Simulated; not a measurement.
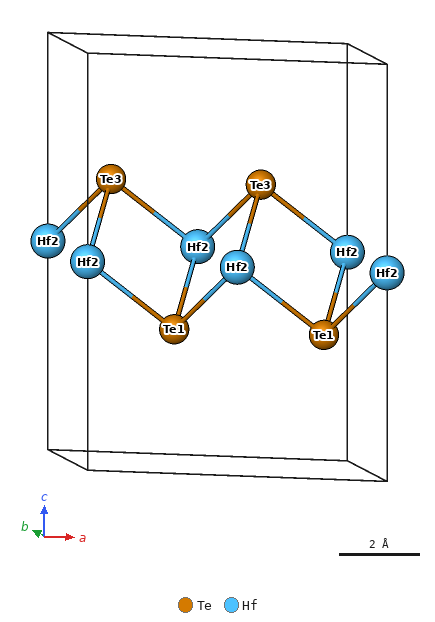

**Figure 1.** The input geometry (ball-and-stick view of the 2 × 1 repeat of the cell, with the vacuum cut short, seen slightly off an axis; atoms are numbered from 1 in the order of the input).

## Run report: HfTe2, single-point calculation

System: HfTe2 (slab, 3 atoms in the cell).
Method: DFT PBE+D3(BJ), scalar-relativistic, plane waves, PAW, PAW set soft_1, no spin polarisation.

The structure derives from a Materials Project entry. Figures and captions count atoms from 1; the log counts them from 0 in places.

**What the program printed**
```
Engine: dft, aarch64-unknown-linux-gnu
Pseudopotentials: kind: paw
Pseudopotential: Te, paw, valence charge 16, recommended cutoff 420 eV (normal), [file]
Pseudopotential: Hf, paw, valence charge 26, recommended cutoff 420 eV (normal), [file]
Functional definition: PBE
  parameter kappa = 0.804
  parameter beta = 0.06672455060314922
  exchange = pbe_x(kappa = kappa, mu = beta*pi^2/3)
  correlation = pbe_c(beta = beta)
Crystal: 3 atoms, lattice volume = 251.876 Å³
Basis set: ecut = 420 eV, 5007 PW (Γ), exchange–correlation on 54×54×256 points (8 copies of the dense FFT grid, shifted against one another)
Bands: 35, of which v1, the nominal top of the filled ones, is band 29 counted from 1 (28 counted from 0)
Symmetry: 6 space group operations
k-points: 12 of 81 (time reversal used)
Non-local potential: Te, projectors of the file, l = 0: 2, l = 1: 2, l = 2: 2, l = 3: 1
Non-local potential: Hf, projectors of the file, l = 0: 3, l = 1: 2, l = 2: 2, l = 3: 3
PAW form: soft (Blöchl's): semilocal exchange-correlation on the pseudo side does not see the compensation charge
PAW one-centre angular grid: Te, 590 points (default); XC on 64 Gauss nodes
PAW one-centre angular grid: Hf, 590 points (default); XC on 64 Gauss nodes
Initial density: superposition of atomic densities (neutral atoms: chi_scale 0, normalization atom)
Initial wavefunctions: pseudopotential atomic-orbital guess
Functional: x = pbe(κ = 0.804, μ = 0.2195149727645171), c = pbe(β = 0.06672455060314922)
iter 1 solved again at ethr=1.87e-3 eV; its pass at ethr=3.10e-3 eV (dr2=1.08e0 eV) is discarded
SCF iter   1: F=—  HF=-29685.920942 eV  |F-HF|=—  |Δ(HF+E_count)|=         —  Δρ=1.73e-2  dr2=1.08e0  ethr=1.87e-3  p=-0.000 e·Å  D=-2.97e-6 V/Å  ΔV_dip=0.00 eV  dr2_dipole=2.29e-10  V_vac-E_F(+/−)=5.55/5.55 eV  ⟨swp⟩=1.0  Hψ=2445  notcnv=0
efield: sawtooth ramp at fractional position 0.7836 (placed from the atoms, in the widest stretch of the axis that holds none; the zero of the levels goes with the place), width 0.0400; the density the first Hamiltonian is built on has a dipole p = -0.000 e·Å; the dipole correction subtracts the counter field D = -2.97e-6 V/Å, which shifts the + side's vacuum level by +0.00 eV against the − side's; the planar-averaged density in the ramp window peaks in size at 4.5e-6 e/Å³
preconditioner: auto → LDOS  [insulator: Δε(μ)=0.270 eV  Ē_g=11.147 eV  σ=0.100 eV  W_gap=0.67  n_scr=54 (ndim 8)  ℏωp=12.8 eV  f_vac=0.619  D(μ)=0.78/eV (n_scr^D=4)  ε∞_Penn≈2.3  β→1.0]
SCF iter   2: F=—  HF=-29685.889721 eV  |F-HF|=—  |Δ(HF+E_count)|=   3.12e-2  Δρ=1.20e-2  dr2=6.38e-1  ethr=1.86e-3  p=-0.000 e·Å  D=-5.04e-5 V/Å  ΔV_dip=0.00 eV  dr2_dipole=3.80e-8  V_vac-E_F(+/−)=4.13/4.13 eV  ⟨swp⟩=3.8  Hψ=1242  notcnv=0  defer=7
SCF iter   3: F=—  HF=-29685.687942 eV  |F-HF|=—  |Δ(HF+E_count)|=   2.02e-1  Δρ=3.81e-3  dr2=4.71e-2  ethr=1.10e-3  p=0.000 e·Å  D=2.84e-5 V/Å  ΔV_dip=-0.00 eV  dr2_dipole=1.81e-8  V_vac-E_F(+/−)=4.84/4.84 eV  ⟨swp⟩=3.2  Hψ=913  notcnv=0  defer=14
SCF iter   4: F=—  HF=-29685.667262 eV  |F-HF|=—  |Δ(HF+E_count)|=   2.07e-2  Δρ=1.29e-3  dr2=5.42e-3  ethr=8.13e-5  p=-0.000 e·Å  D=-9.63e-6 V/Å  ΔV_dip=0.00 eV  dr2_dipole=6.41e-9  V_vac-E_F(+/−)=4.79/4.79 eV  ⟨swp⟩=2.0  Hψ=842  notcnv=0  defer=16
SCF iter   5: F=—  HF=-29685.665931 eV  |F-HF|=—  |Δ(HF+E_count)|=   1.33e-3  Δρ=3.79e-4  dr2=3.87e-4  ethr=9.35e-6  p=-0.000 e·Å  D=-7.53e-6 V/Å  ΔV_dip=0.00 eV  dr2_dipole=1.40e-9  V_vac-E_F(+/−)=4.72/4.72 eV  ⟨swp⟩=2.5  Hψ=783  notcnv=0  defer=16
SCF iter   6: F=—  HF=-29685.666042 eV  |F-HF|=—  |Δ(HF+E_count)|=   1.11e-4  Δρ=1.14e-4  dr2=2.28e-5  ethr=6.68e-7  p=-0.000 e·Å  D=-2.81e-6 V/Å  ΔV_dip=0.00 eV  dr2_dipole=5.16e-11  V_vac-E_F(+/−)=4.73/4.73 eV  ⟨swp⟩=2.0  Hψ=596  notcnv=0  defer=16
SCF iter   7: F=—  HF=-29685.666143 eV  |F-HF|=—  |Δ(HF+E_count)|=   1.01e-4  Δρ=2.80e-5  dr2=1.58e-6  ethr=3.94e-8  p=-0.000 e·Å  D=-3.84e-6 V/Å  ΔV_dip=0.00 eV  dr2_dipole=2.18e-10  V_vac-E_F(+/−)=4.73/4.73 eV  ⟨swp⟩=2.0  Hψ=763  notcnv=0  defer=16
SCF iter   8: F=-29685.666144 eV  HF=-29685.666144 eV  |F-HF|=1.04e-7  |Δ(HF+E_count)|=   1.26e-6  Δρ=4.60e-6  dr2=4.01e-8  ethr=1.72e-10  p=-0.000 e·Å  D=-1.08e-6 V/Å  ΔV_dip=0.00 eV  dr2_dipole=2.96e-11  V_vac-E_F(+/−)=4.73/4.73 eV  ⟨swp⟩=17.5  Hψ=4066  notcnv=0
SCF 1 converged in 8 iterations: F = -29685.666144 eV  dr2 = 4.01e-8
  greatest PAW one-centre occupation: 0.998 electrons in one spin orbital (limit 2), on the Hf atom at site 1 (counted from 0), in its partial waves of l = 0
```

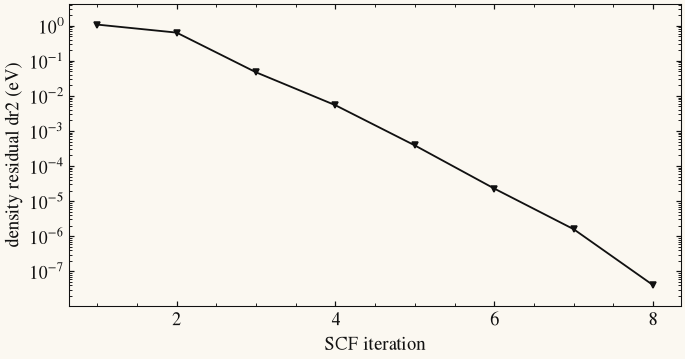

**Figure 2.** Convergence of the self-consistent field: density residual dr2 against the SCF iteration. The residual falls at every step.

```
WARN: The input density's exchange-correlation potential varies sharply where the density is thin. Do not read a vacuum level from v_tot or v_xc, or from such a field of the output density. On a cell that repeats whose density bears no net charge and no dipole along the vacuum's axis use v_es (v_loc + v_h of the components); under efield.dipole_correction with no amplitude use v_es + v_field, which holds any external_charges[].barrier, or the levels of the report's work_function block, which leave it out; under a non-zero efield.amplitude the vacuum is tilted and has no level; on a cell that repeats and bears such a dipole with no correction it is tilted too, and efield.dipole_correction with no amplitude gives each side of its ramp a level where efield: is served; in a cell that repeats whose density bears a net charge (total_charge, or a fill off its count) it is curved and has none; of a slab under crystal.periodic whose density bears no net charge use v_es, which has a level on each side, short of where the two are joined; of another it falls or rises all the way out and has none; of a slab beside external_charges read slab_vacuum_level instead, which it has where they leave it neutral. The grid or the basis barely resolves most such structure, and the values can differ between equally converged runs; as a rule a tighter scf.convergence.dr2_threshold does not remove it. Where the density itself ripples (under the LDA too) a higher basis.ecutwfc lessens it. The files hold the spikes' plane waves up to the density's cutoff. Files: v_tot and the like, and their columns of v_z.tsv (output.write_potential); v_xc and the like, and their columns of v_comp_z.tsv (output.write_potential_components); where files of the output density stand in their place, no point of their own thin density is over the threshold below, and this is of outcome.potential() and, of a run that writes arrays (npy), the arrays of these names. Measured: with its Gaussian average of σ = 0.25 Å subtracted twice, the exchange-correlation potential is over 0.1 eV at 503 of the grid points where the equally averaged density (valence and model cores) is under 1e-3 e/Å³, and 0.199 eV at the most among them, at an averaged density of 3.3e-7 e/Å³. See output.write_potential in the manual, Limitations
SCF converged after 8 iterations
Free energy (F): -29685.666144 eV
Harris-Foulkes:  -29685.666144 eV  (|F-HF|=1.04e-7)
Internal energy: -29685.658271 eV  (E = F + TS)
E sigma→0 (E₀):  -29685.662208 eV
Entropy (-TS):   -0.007873 eV (-2.624 meV/atom)
Fermi energy:    0.842375 eV
Dipole field:    D = -0.000008 V/Å  (p = -0.000011 e·Å, saw-weighted, corrected)
Work function:   Φ+ = 4.7298 eV   Φ− = 4.7297 eV
Levels:          The Fermi level and band energies are counted from a zero that moves with the ramp; work functions are not
--- Per-component energies (eV) ---
  E_band       = -1244.117042
  E_kinetic    = 750.021226
  E_local      = -50802.643914  (includes V_loc(G=0)·N_el)
  E_nonlocal   = 193.168949
  E_hartree    = 24963.227398
  E_xc         = -509.807406
  E_vxc        = -456.572516  (∫ρ·V_xc dr)
  E_paw        = -17042.041751  (= ΣΔE_a)
  E_vpaw       = -854.554351  (= ΣTr[D̂ρ^β])
  E_aug_tail   = 0.000263  (compensation charges beyond the density's cutoff)
  E_efield     = 0.000000  (sawtooth field / dipole correction)
  E_vefield    = 0.000000  (∫n·V_field dr)
  E_ewald      = 12763.332240
  E_disp       = -0.915276  (pairwise vdW)
  E_smearing   = -0.007873  (= −TS)
  E_closure    = 0.000000  (closes the sum)
  Σ components = -29685.666144   (vs F -29685.666144, Δ=0.00e0)
--- Forces (eV/Å), atoms counted from 1 ---
  atom   1  Te     0.00000000     0.00000000     0.02386990
  atom   2  Hf    -0.00000000     0.00000000    -0.00000228
  atom   3  Te     0.00000000    -0.00000000    -0.02386431
  max |Σ_I F_I| component: 3.31e-6 eV/Å
--- Band table (eV; the first three rows and the last of 12) ---
  k-point 0: bands = ["-61.9804", "-35.4894", "-35.4894", "-35.4862", "-35.4862", "-35.4660", "-35.4660", "-35.4656", "-35.4656", "-35.4547", "-35.4540", "-30.5656", "-30.5595", "-30.5595", "-11.9481", "-11.9233", "-11.9229", "-11.9078", "-11.9078", "-11.9032", "-11.9032", "-11.1625", "-10.1677", "-3.7276", "-1.0420", "-1.0420", "-0.6697", "1.3778", "1.3778", "1.8114", "1.8777", "1.8777", "4.6879", "5.0809", "5.0809"]
  k-point 1: bands = ["-61.9802", "-35.4890", "-35.4888", "-35.4866", "-35.4856", "-35.4665", "-35.4663", "-35.4655", "-35.4653", "-35.4543", "-35.4536", "-30.5695", "-30.5626", "-30.5616", "-11.9463", "-11.9242", "-11.9215", "-11.9091", "-11.9075", "-11.9057", "-11.9030", "-11.0272", "-10.1177", "-3.5702", "-1.6084", "-1.0073", "-0.3079", "0.1472", "0.7928", "1.7289", "2.4119", "2.4526", "4.3831", "4.9602", "5.0642"]
  k-point 2: bands = ["-61.9796", "-35.4882", "-35.4876", "-35.4872", "-35.4842", "-35.4674", "-35.4666", "-35.4658", "-35.4649", "-35.4534", "-35.4527", "-30.5945", "-30.5670", "-30.5552", "-11.9424", "-11.9274", "-11.9184", "-11.9117", "-11.9086", "-11.9071", "-11.9022", "-10.6572", "-9.9823", "-3.1694", "-2.2753", "-1.4512", "-0.9812", "-0.2484", "0.2228", "1.3631", "2.8351", "2.9726", "4.1290", "4.9198", "5.6707"]
  k-point 11: bands = ["-61.9782", "-35.4885", "-35.4844", "-35.4844", "-35.4833", "-35.4675", "-35.4675", "-35.4661", "-35.4660", "-35.4509", "-35.4509", "-30.6169", "-30.6169", "-30.5377", "-11.9350", "-11.9348", "-11.9113", "-11.9113", "-11.9095", "-11.9095", "-11.9035", "-9.5437", "-9.5437", "-3.3644", "-2.8075", "-2.8075", "-1.7094", "-1.3550", "-1.3550", "2.5762", "2.9654", "2.9654", "4.7911", "4.7911", "5.6038"]
```

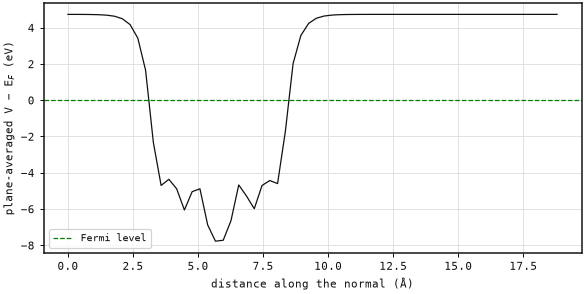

**Figure 3.** Plane average of the electrostatic potential energy of an electron across the cell, from the Fermi level. The vacuum level lies 4.73 eV above the Fermi level.

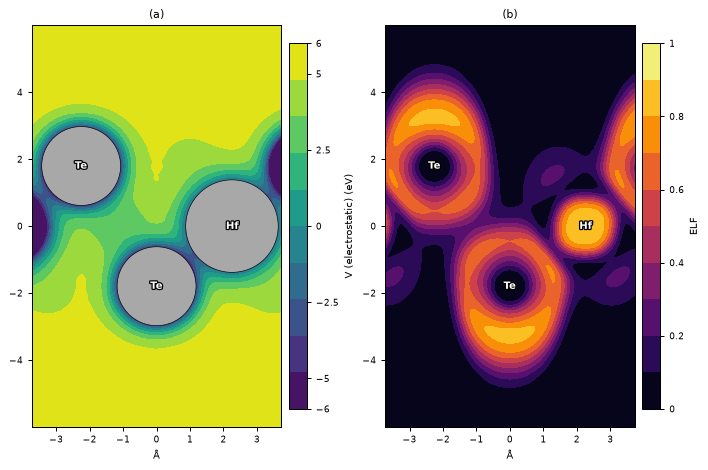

**Figure 4.** (a) electrostatic potential energy of an electron; (b) electron localisation function on the (110) plane of the calculation cell, a cut from vacuum to vacuum. Grey discs, where drawn, cover atomic cores. The section cuts through Te and Hf sites. Hf–Te (2.88 Å): the ELF is about 0.55 at the midpoint (a polar contact without a shared pair, in a metal). The strong features right at Hf lie inside the PAW spheres (semicore, d or f shells) and say nothing about bonding. The plotted fields are those of the smooth pseudo-waves, so they aren't physical inside the PAW spheres.

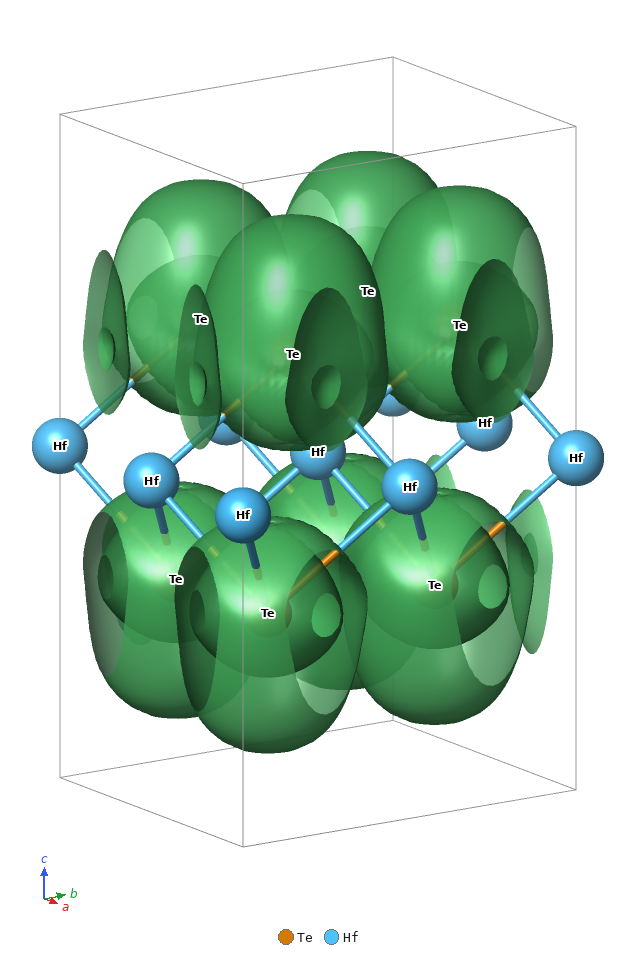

**Figure 5.** Isosurface of the ELF at 0.6 (green), seen slightly off an axis. Core shells and regions of very low density are left out. Sticks mark near contacts. Counts are for one cell; the picture repeats the cell along the surface.  Values along some short contacts: Hf–Te (2.88 Å): the ELF is about 0.55 at the midpoint (no shared pair; the contact is polar).

The run was set up as follows.

**The input**
```yaml
crystal:
  lattice:
    - [3.9029809536, 0.0, 0.0]
    - [-1.9514904768, 3.3800806563, 0.0]
    - [0.0, 0.0, 19.0925545494]
  atoms:
    - { symbol: Te, position: [0.6666666667, 0.3333333333, 0.2095057521] }
    - { symbol: Hf, position: [0.0, 0.0, 0.3035883574] }
    - { symbol: Te, position: [0.3333333333, 0.6666666667, 0.3976709628] }
basis:
  ecutwfc: 420
kpoints:
  mp_grid: { grid: [9, 9, 1] }
hamiltonian:
  xc: pbe
  pseudopotentials: { kind: paw, paw: { folder: soft_1 } }
  dispersion: d3bj
scf:
  occupations: { method: gaussian, width: 0.1 }
output:
  forces: true
  eigenvalues: true
  write_density: true
  write_potential: true
  elf: true
  volumetric_format: npy
efield:
  axis: 3
  dipole_correction: true
  ramp_width: 0.04
```

Launch command:
```bash
dft run input.yaml --threads 1 --pin off --max-ram 3072MiB --backend cpu --events-out ev --progress --plain --runs-dir out
```

**Key numbers**

- outcome: converged
- electrons treated: 58
- free energy: −29685.6661 eV
- work function, top face: 4.73 eV
- work function, bottom face: 4.73 eV
- Fermi energy: 0.842 eV
- gap on the k-point mesh: none (metallic)
- work function (upper face): 4.73 eV
- largest force (length of the vector): 0.024 eV/Å
- hardware: 1 thread of Arm Neoverse V1, 24 GiB of memory available, shared host
- wall time: 13 s
- peak memory: 0.44 GiB

**Remarks**

The program warns: the exchange-correlation potential is rough where the density is thin. Spin–orbit coupling is left out, which matters for Hf.
